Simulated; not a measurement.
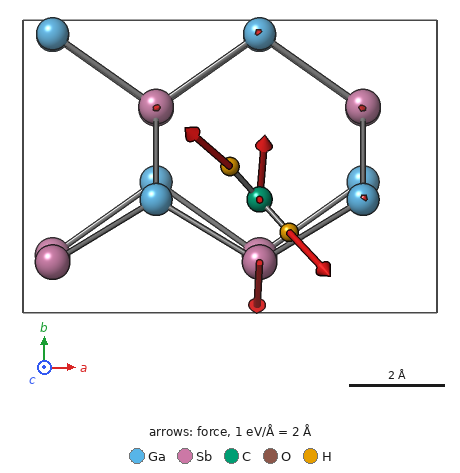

Starting geometry of a slab of composition Ga8Sb8H2CO (cut from the F-43m phase) with the computed forces as red arrows. The picture is a ball-and-stick view of the cell of the calculation, outlined in the plane, without the vacuum (origin shifted), seen along the c axis.

Case: 1 CH2O a cell, upright, over a bridge Ga-Ga site. The slab is the (1 1 0) face of GaSb with CH2O on it. 8 atoms are held fixed.

Method: DFT PBE, scalar-relativistic, plane waves, PAW.

Input file:
```yaml
crystal:
  lattice:
    - [8.7876985888, 0.0, 0.0]
    - [0.0, 6.2138412632, 0.0]
    - [0.0, 0.0, 26.3524739416]
  atoms:
    - { symbol: Ga, position: [0.25, 0.5, 0.3035768109] }
    - { symbol: Ga, position: [0.75, 0.5, 0.3035768109] }
    - { symbol: Sb, position: [0.5, 0.25, 0.3035768109] }
    - { symbol: Sb, position: [0.0, 0.25, 0.3035768109] }
    - { symbol: Ga, position: [0.5, 0.0, 0.3869437332] }
    - { symbol: Ga, position: [0.0, 0.0, 0.3869437332] }
    - { symbol: Sb, position: [0.75, 0.75, 0.3869437332] }
    - { symbol: Sb, position: [0.25, 0.75, 0.3869437332] }
    - { symbol: Ga, position: [0.75, 0.5059644456, 0.475568877] }
    - { symbol: Ga, position: [0.25, 0.5059644456, 0.475568877] }
    - { symbol: Sb, position: [0.0, 0.2571877166, 0.47017831] }
    - { symbol: Sb, position: [0.5, 0.2571877166, 0.47017831] }
    - { symbol: Ga, position: [0.0, -0.0600133902, 0.5373872298] }
    - { symbol: Ga, position: [0.5, -0.0600133902, 0.5373872298] }
    - { symbol: Sb, position: [0.25, 0.7258409638, 0.5641810918] }
    - { symbol: Sb, position: [0.75, 0.7258409638, 0.5641810918] }
    - { symbol: C, position: [0.75, -0.0600133902, 0.6931822629] }
    - { symbol: O, position: [0.75, -0.0600133902, 0.6469057728] }
    - { symbol: H, position: [0.6785189557, 0.0523361286, 0.7137571812] }
    - { symbol: H, position: [0.8214810443, -0.172362909, 0.7137571812] }
basis:
  ecutwfc: 420
kpoints:
  mp_grid: { grid: [2, 3, 1] }
hamiltonian:
  xc: pbe
scf:
  occupations: { method: gaussian, width: 0.1 }
output:
  forces: true
  eigenvalues: true
  write_density: true
  write_potential: true
  elf: true
  volumetric_format: npy
relax:
  adjacent_minimum: "off"
  f_tol: 0.04
  max_steps: 100
  constraints: [{ sites: [0, 1, 2, 3, 4, 5, 6, 7] }]
efield:
  axis: 3
  dipole_correction: true
  ramp_width: 0.04
```

Launched with:
```bash
dft run input.yaml --threads 4 --pin off --max-ram 10240MiB --backend cpu --events-out ev --progress --plain --runs-dir out
```

What follows when this structure is relaxed?

It isn't relaxed: the largest force vector, on Sb16, is 0.94 eV/Å. The final displacements have little in common with the starting forces (cosine between the two patterns −0.03). The atom that moves furthest is H19 (2.96 Å at 79° to the normal (−c side)). By element the largest moves are H 2.96 Å, O 2.72 Å, C 2.52 Å, Ga 0.18 Å, Sb 0.03 Å. The cell doesn't change. Among the contacts that change: Ga13–O18 3.627 → 2.271 Å, Ga13–Sb15 2.664 → 2.687 Å, C17–H19 1.084 → 1.107 Å, Ga6–Sb11 2.714 → 2.698 Å. New near contacts form, among them: Ga13–O18 (3.63 → 2.27 Å). Bond angles that change, for instance: Ga10–Sb15–Ga13 91.3° → 95.8°, Ga6–Sb11–Ga13 95.9° → 100.1°, Ga9–Sb11–Ga13 113.1° → 111.0°. Over 63 accepted moves (74 points after the start) the energy falls by 0.645 eV per cell of the calculation. Largest force component left free by the constraints: 0.93 eV/Å at the start, 0.032 eV/Å at the end. The line search rejected the trial steps at points 2, 10, 13, 17, 21, 24, 36, 42 and more of the run, counted from 0. The forces were under the threshold at step 37 (counted from 0), but the run went on from there. The run may lie on a higher electronic state than the lowest, so the end point isn't shown to be the ground-state structure.

Limits of the set-up: the periodic images lie only 6.2 Å apart, so the values are limited by the cell's size.

Time and hardware: the PBE relaxation behind this (20 atoms in its input) took 39 min of wall time on 4 threads of AMD EPYC 7R32 (Zen 2), with a peak memory of 3.4 GiB. The host was shared, and the program was a development build.
